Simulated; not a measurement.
## Run report: Al, single-point calculation (part 2 of 2)

Al (defect cell, 63 atoms in the cell); DFT PBE, scalar-relativistic, plane waves, PAW, spin-polarised; cutoff 420 eV, 1×1×1 k-mesh, Gaussian smearing of 0.05 eV, collinear spins. The structure derives from a Materials Project entry.

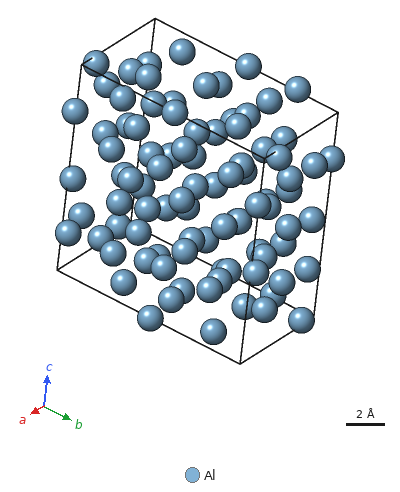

Figure 1. The structure (spheres-only view of the cell of the calculation, seen slightly off an axis). An atom can appear more than once, as a periodic image.

**Output, continued**
```
  k-point 0 ↑: bands = ["-3.2292", "-1.7056", "-1.6610", "-1.5560", "-1.5421", "-1.4666", "-1.4272", "-1.4144", "-1.3705", "-1.2675", "-1.2039", "-1.1638", "-1.0670", "0.2720", "0.3150", "0.3722", "0.3998", "0.4277", "0.5232", "1.8264", "1.8369", "1.8617", "1.9331", "1.9544", "1.9712", "2.0035", "2.0260", "2.0548", "2.0762", "2.0863", "2.1059", "2.1184", "2.1668", "2.1990", "2.2360", "2.2570", "2.2801", "2.3416", "2.3774", "2.4460", "2.5240", "2.5903", "2.7024", "3.6276", "3.6653", "3.6954", "3.7444", "3.7954", "3.8630", "3.9440", "4.0218", "4.0497", "4.0939", "4.1143", "4.3398", "5.0204", "5.0572", "5.1380", "5.2516", "5.3004", "5.3539", "5.4139", "5.5372", "5.5468", "5.5751", "5.6196", "5.6471", "5.6728", "5.7140", "5.7713", "5.7937", "5.8450", "5.8897", "5.9487", "5.9784", "6.0211", "6.1271", "6.1779", "6.2421", "7.0139", "7.0466", "7.1097", "7.1243", "7.1363", "7.1601", "7.7949", "7.8565", "8.2937", "8.3336", "8.3845", "8.4014", "8.4557", "8.4659", "8.5078", "8.5874", "8.7144", "8.7484", "8.7734", "8.8402", "8.8724", "8.8771", "8.8977", "8.9219", "8.9589", "8.9798", "9.0129", "9.0344", "9.0776", "9.0850", "9.0914", "9.1572", "9.1818", "9.1916", "9.2121", "9.2696", "9.2951", "9.3584", "9.3707", "9.3849", "9.4152", "9.4481", "9.4912", "9.5113", "9.5512", "9.5703", "9.5925", "9.6087", "9.6535", "9.6854", "9.7359", "9.7635", "9.7959", "9.8368", "9.8673", "10.0251", "10.4574", "10.5058", "10.6119", "10.7019", "10.7123", "11.7549", "11.8257", "11.8628", "11.9202", "11.9594", "12.0216", "12.0532", "12.0844", "12.1146", "12.1555", "12.1814", "12.1978", "12.2628", "12.2944", "12.3282", "12.3915", "12.4080", "12.4403", "12.4439"]
  k-point 0 ↓: bands = ["-3.2132", "-1.6862", "-1.6449", "-1.5388", "-1.5202", "-1.4517", "-1.4157", "-1.3999", "-1.3586", "-1.2500", "-1.1882", "-1.1484", "-1.0552", "0.2854", "0.3260", "0.3919", "0.4156", "0.4413", "0.5429", "1.8432", "1.8545", "1.8814", "1.9504", "1.9700", "1.9855", "2.0190", "2.0442", "2.0709", "2.0913", "2.1028", "2.1242", "2.1327", "2.1802", "2.2140", "2.2479", "2.2716", "2.2927", "2.3573", "2.3928", "2.4586", "2.5394", "2.6086", "2.7140", "3.6377", "3.6774", "3.7088", "3.7596", "3.8249", "3.8765", "3.9557", "4.0476", "4.0628", "4.1063", "4.1272", "4.3520", "5.0341", "5.0685", "5.1610", "5.2671", "5.3245", "5.3705", "5.4278", "5.5527", "5.5609", "5.5892", "5.6371", "5.6642", "5.6877", "5.7294", "5.7877", "5.8112", "5.8612", "5.9043", "5.9615", "5.9911", "6.0320", "6.1447", "6.1931", "6.2592", "7.0267", "7.0688", "7.1223", "7.1391", "7.1565", "7.1753", "7.8098", "7.8691", "8.3075", "8.3427", "8.3939", "8.4137", "8.4705", "8.4762", "8.5207", "8.6751", "8.7288", "8.7586", "8.7921", "8.8516", "8.8871", "8.8929", "8.9109", "8.9381", "8.9711", "8.9953", "9.0264", "9.0515", "9.0936", "9.0994", "9.1057", "9.1680", "9.1940", "9.2078", "9.2264", "9.2849", "9.3049", "9.3686", "9.3817", "9.3982", "9.4311", "9.4613", "9.5056", "9.5264", "9.5647", "9.5857", "9.6072", "9.6245", "9.6694", "9.6989", "9.7467", "9.7793", "9.8066", "9.8515", "9.8808", "10.0375", "10.4772", "10.5169", "10.6257", "10.7215", "10.7277", "11.7726", "11.8451", "11.8866", "11.9355", "11.9751", "12.0363", "12.0660", "12.1015", "12.1275", "12.1711", "12.1919", "12.2105", "12.2786", "12.3099", "12.3420", "12.4070", "12.4225", "12.4538", "12.4569"]
--- Löwdin populations: 63 sites ---
  site symbol       q [e]    m [muB]
     0     Al      2.9435     0.0021
     1     Al      2.9631     0.0199
     2     Al      2.9909     0.0014
     3     Al      2.9557     0.0324
     4     Al      2.9581     0.0097
     5     Al      2.9566     0.0286
     6     Al      2.9499    -0.0001
     7     Al      2.9421     0.0057
     8     Al      2.9094     0.0009
     9     Al      2.9796     0.0412
    10     Al      2.9207     0.0072
    11     Al      2.9935     0.0294
    12     Al      2.9088     0.0088
    13     Al      2.9779     0.0460
    14     Al      2.9269     0.0051
    15     Al      2.8904     0.0161
    16     Al      2.9592    -0.0007
    17     Al      2.9809     0.0259
    18     Al      2.9172     0.0072
    19     Al      2.9868     0.0069
    20     Al      3.0183     0.0425
    21     Al      2.9794     0.0104
    22     Al      2.9763     0.0411
    23     Al      2.9657     0.0079
    24     Al      2.9491     0.0029
    25     Al      2.9512     0.0011
    26     Al      2.9415     0.0324
    27     Al      2.9637     0.0004
    28     Al      2.9354     0.0131
    29     Al      2.9311     0.0037
    30     Al      3.0581     0.0109
    31     Al      2.9434     0.0016
    32     Al      3.0066     0.0050
    33     Al      2.9630     0.0084
    34     Al      2.9791    -0.0021
    35     Al      2.9672     0.0051
    36     Al      2.9002     0.0059
    37     Al      2.9189     0.0042
    38     Al      2.8864     0.0046
    39     Al      2.9546     0.0287
    40     Al      2.9321     0.0159
    41     Al      2.9581     0.0093
    42     Al      2.9614     0.0136
    43     Al      2.9482     0.0105
    44     Al      2.9749     0.0038
    45     Al      2.9517     0.0414
    46     Al      2.9272     0.0033
    47     Al      2.9389     0.0234
    48     Al      2.9149    -0.0032
    49     Al      2.9902     0.0026
    50     Al      2.9411     0.0042
    51     Al      3.0016     0.0030
    52     Al      2.9469     0.0091
    53     Al      3.0037     0.0056
    54     Al      2.9566     0.0120
    55     Al      2.9670     0.0101
    56     Al      3.0083     0.0161
    57     Al      2.9235    -0.0019
    58     Al      2.9326     0.0084
    59     Al      3.0102     0.0029
    60     Al      2.9423     0.0145
    61     Al      2.9238     0.0020
    62     Al      2.9847     0.0249
  spilling = 0.014602 (of n_electrons = 189.000000)
--- Bader charges: 63 sites ---
  site symbol  charge [e]  shift [e]    m [muB]
     0     Al     -0.1424     0.0007     0.0075
     1     Al     -0.0552     0.0010     0.0255
     2     Al     -0.0489     0.0001     0.0038
     3     Al      0.0097     0.0001     0.0275
     4     Al      0.1007     0.0009     0.0092
     5     Al      0.0246     0.0004     0.0288
     6     Al      0.0650     0.0008     0.0015
     7     Al     -0.0101     0.0002     0.0091
     8     Al      0.1208     0.0002     0.0027
     9     Al     -0.0620     0.0003     0.0352
    10     Al      0.0257     0.0001     0.0182
    11     Al     -0.0277     0.0010     0.0224
    12     Al      0.0858     0.0005     0.0104
    13     Al      0.0387     0.0003     0.0382
    14     Al      0.0769     0.0009     0.0067
    15     Al      0.0567     0.0005     0.0170
    16     Al      0.0195     0.0012     0.0032
    17     Al      0.0404     0.0004     0.0257
    18     Al      0.1030     0.0002     0.0073
    19     Al     -0.0436     0.0002     0.0082
    20     Al     -0.0569     0.0002     0.0358
    21     Al     -0.0565     0.0001     0.0081
    22     Al     -0.0409     0.0004     0.0402
    23     Al     -0.0814     0.0002     0.0130
    24     Al      0.0307     0.0000     0.0096
    25     Al      0.0350     0.0000     0.0048
    26     Al      0.0636     0.0001     0.0299
    27     Al     -0.0428     0.0023     0.0010
    28     Al      0.1645     0.0001     0.0106
    29     Al     -0.1886     0.0031     0.0056
    30     Al     -0.1646     0.0019     0.0128
    31     Al     -0.0209     0.0004     0.0008
    32     Al     -0.1003     0.0001     0.0047
    33     Al      0.0728     0.0033     0.0080
    34     Al     -0.0764     0.0000     0.0001
    35     Al     -0.0346     0.0003     0.0077
    36     Al      0.1418     0.0006     0.0076
    37     Al      0.1521     0.0002     0.0051
    38     Al      0.1229     0.0000     0.0051
    39     Al     -0.0717     0.0010     0.0279
    40     Al      0.0684     0.0003     0.0189
    41     Al     -0.0259     0.0003     0.0148
    42     Al     -0.0213     0.0003     0.0134
    43     Al     -0.0631     0.0023     0.0054
    44     Al     -0.0626     0.0012     0.0045
    45     Al      0.0528     0.0004     0.0355
    46     Al      0.1216     0.0007     0.0091
    47     Al     -0.0577     0.0018     0.0223
    48     Al      0.0351     0.0002     0.0025
    49     Al      0.0041     0.0003     0.0041
    50     Al      0.0847     0.0006     0.0094
    51     Al     -0.1432     0.0006     0.0031
    52     Al      0.0537     0.0005     0.0037
    53     Al     -0.1004     0.0009     0.0061
    54     Al     -0.0965     0.0001     0.0084
    55     Al     -0.0047     0.0001     0.0097
    56     Al     -0.1275     0.0008     0.0169
    57     Al      0.1198     0.0005     0.0040
    58     Al      0.0575     0.0000     0.0091
    59     Al     -0.0615     0.0002     0.0051
    60     Al      0.0465     0.0007     0.0138
    61     Al      0.0051     0.0001     0.0029
    62     Al     -0.1106     0.0003     0.0231
  estimated error of the sums over rays = 6.7e-4 e
```

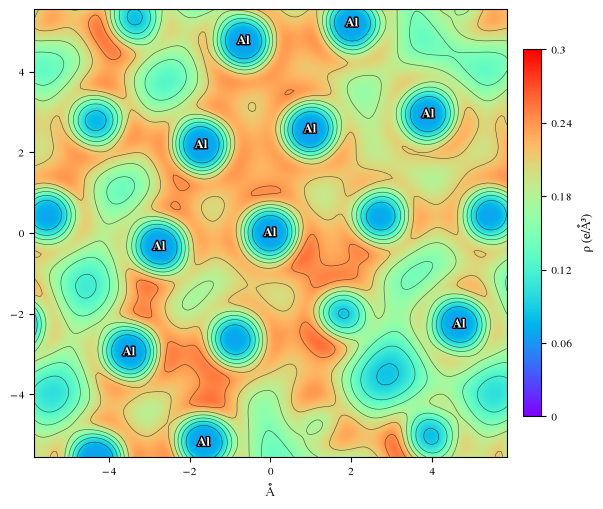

Figure 2. Valence electron density on the (11̄0) plane of the calculation cell. Al–Al (2.73 Å): the density is about 0.24 e/Å³ at the midpoint. Al–Al (2.77 Å): ρ is about 0.22 e/Å³ halfway. Al–Al (2.83 Å): ρ is about 0.21 e/Å³ halfway. Away from the nuclei the density in this plane falls to 0.08 e/Å³ at its lowest. The plotted fields are those of the smooth pseudo-waves, so they aren't physical inside the PAW spheres.

The run was set up as follows.

**The input**
```yaml
crystal:
  lattice:
    - [-6.364875, 6.364875, 6.364875]
    - [6.364875, -6.364875, 6.364875]
    - [6.364875, 6.364875, -6.364875]
  atoms:
    - { symbol: Al, position: [-0.0022700435, 0.0344115813, 0.1964363231], spin: 0.2 }
    - { symbol: Al, position: [-0.0328499959, 0.0139194801, 0.4441131203] }
    - { symbol: Al, position: [0.0085229309, -0.0018954562, 0.7746536044], spin: 0.2 }
    - { symbol: Al, position: [-0.0365505667, 0.2195599685, -0.0712609916], spin: 0.2 }
    - { symbol: Al, position: [-0.0130753681, 0.2739523072, 0.204503725] }
    - { symbol: Al, position: [-0.0079148212, 0.2770730561, 0.4549587614] }
    - { symbol: Al, position: [-0.0653261465, 0.1830918806, 0.6576431878] }
    - { symbol: Al, position: [-0.0071557347, 0.5073830004, -0.0031375761] }
    - { symbol: Al, position: [-0.000107516, 0.5479988036, 0.2624404485] }
    - { symbol: Al, position: [0.0528444283, 0.5703499593, 0.5283067285] }
    - { symbol: Al, position: [-0.0021182798, 0.4657083507, 0.7114876307] }
    - { symbol: Al, position: [0.0276760869, 0.7874815029, 0.021051834], spin: 0.2 }
    - { symbol: Al, position: [-0.0098983297, 0.7943753245, 0.2659364525] }
    - { symbol: Al, position: [0.0272548824, 0.8038732126, 0.539868403] }
    - { symbol: Al, position: [0.0749465716, 0.7645635424, 0.7776598492] }
    - { symbol: Al, position: [0.2417001482, 0.0235535169, 0.0536596451], spin: 0.2 }
    - { symbol: Al, position: [0.2453956973, 0.024703517, 0.303229148] }
    - { symbol: Al, position: [0.2478638409, 0.0177622425, 0.5414781434] }
    - { symbol: Al, position: [0.298612193, 0.0156914118, 0.8160758072] }
    - { symbol: Al, position: [0.2580049134, 0.2503951042, 0.0097730817] }
    - { symbol: Al, position: [0.252033102, 0.2620950521, 0.2542630229], spin: 0.2 }
    - { symbol: Al, position: [0.2452994006, 0.2505979672, 0.50068641] }
    - { symbol: Al, position: [0.2213069651, 0.2224814569, 0.7356207607] }
    - { symbol: Al, position: [0.1722586333, 0.4304823082, -0.0864240916] }
    - { symbol: Al, position: [0.2074853672, 0.4697454613, 0.1833584112] }
    - { symbol: Al, position: [0.2511827456, 0.4983058691, 0.4728509053] }
    - { symbol: Al, position: [0.2507315342, 0.4681425478, 0.7159496215] }
    - { symbol: Al, position: [0.2412042647, 0.7233788702, -0.0170268077] }
    - { symbol: Al, position: [0.2289294023, 0.7614993112, 0.2623887116] }
    - { symbol: Al, position: [0.2572886177, 0.7741262329, 0.5181685847] }
    - { symbol: Al, position: [0.3198997747, 0.7560706075, 0.7781585355] }
    - { symbol: Al, position: [0.5077743686, 0.0334102774, 0.0592911058] }
    - { symbol: Al, position: [0.4512177528, -0.0267846346, 0.2616507401] }
    - { symbol: Al, position: [0.475797869, -0.0190636078, 0.5385184314] }
    - { symbol: Al, position: [0.53904978, -0.0182126917, 0.7904885024] }
    - { symbol: Al, position: [0.5501015152, 0.3004049441, 0.0823255973] }
    - { symbol: Al, position: [0.5187957844, 0.2594822948, 0.3092596345] }
    - { symbol: Al, position: [0.5014437457, 0.2385448195, 0.5581722988] }
    - { symbol: Al, position: [0.5076641272, 0.2240437654, 0.8005593901] }
    - { symbol: Al, position: [0.4439892421, 0.4601590657, -0.0160234536] }
    - { symbol: Al, position: [0.5033821009, 0.5017432983, 0.2629484302] }
    - { symbol: Al, position: [0.5499777462, 0.5029692925, 0.5355019171] }
    - { symbol: Al, position: [0.5044969143, 0.461489779, 0.771515918] }
    - { symbol: Al, position: [0.4968225131, 0.708994901, -0.0387161672] }
    - { symbol: Al, position: [0.4194711139, 0.6794151397, 0.1742517347] }
    - { symbol: Al, position: [0.4649381289, 0.7184110346, 0.4462767477] }
    - { symbol: Al, position: [0.5521617208, 0.7282733274, 0.7406709447] }
    - { symbol: Al, position: [0.7941472166, 0.0021293479, -0.039269742], spin: 0.2 }
    - { symbol: Al, position: [0.7443204309, 0.0026526311, 0.2087471168] }
    - { symbol: Al, position: [0.6719548091, -0.0572687295, 0.4221545698] }
    - { symbol: Al, position: [0.7224475368, -0.0498337986, 0.680889034] }
    - { symbol: Al, position: [0.7612103132, 0.2671054263, 0.0084837886] }
    - { symbol: Al, position: [0.7918763911, 0.3223993122, 0.2845734061] }
    - { symbol: Al, position: [0.7341050025, 0.229588405, 0.4852077381] }
    - { symbol: Al, position: [0.7366950906, 0.2299309654, 0.7401068139] }
    - { symbol: Al, position: [0.7259322036, 0.5103842754, 0.0282899301] }
    - { symbol: Al, position: [0.7854093103, 0.5704068192, 0.3046099307] }
    - { symbol: Al, position: [0.8071577054, 0.5311181789, 0.5408312956] }
    - { symbol: Al, position: [0.7702843656, 0.5006648049, 0.7648804457] }
    - { symbol: Al, position: [0.7619587188, 0.760378835, -0.0054856815] }
    - { symbol: Al, position: [0.6909344178, 0.7337601405, 0.2138181383] }
    - { symbol: Al, position: [0.755069457, 0.7491080021, 0.4994123172] }
    - { symbol: Al, position: [0.8238081973, 0.7743540194, 0.7791471949], spin: 0.2 }
magnetization:
  spin_polarized: true
basis:
  ecutwfc: 420
  fft_grid_basis: typed
kpoints:
  mp_grid: { grid: [1, 1, 1] }
hamiltonian:
  xc: pbe
  pseudopotentials: { kind: paw }
scf:
  occupations: { method: gaussian, width: 0.05 }
output:
  forces: true
  stress: false
  eigenvalues: true
  bader: true
  write_density: true
  volumetric_format: npy
  populations: true
```

Launch command:
```bash
dft run input.yaml --threads 4 --pin off --max-ram 10240MiB --backend cpu --events-out ev --progress --plain --runs-dir out
```

**Key numbers**

- outcome: converged
- electrons treated: 189
- free energy: −33848.9449 eV
- Fermi energy: 8.630 eV
- gap on the k-point mesh: 0.09 eV
- net moment of the cell: 0.79 μB
- integrated absolute moment: 0.98 μB
- largest force (length of the vector): 0.038 eV/Å
- hardware: 4 threads of Arm Neoverse N1, 98 GiB of memory available, shared host
- wall time: 5.7 min (CPU time 22 min)
- peak memory: 1.3 GiB

**Notes**

Warnings of the run: no lower state was ruled out. The mesh needn't hold the band edges, so the true gap of this method can differ. The k-point mesh may be coarse for a cell of this size, so the results may not be converged.
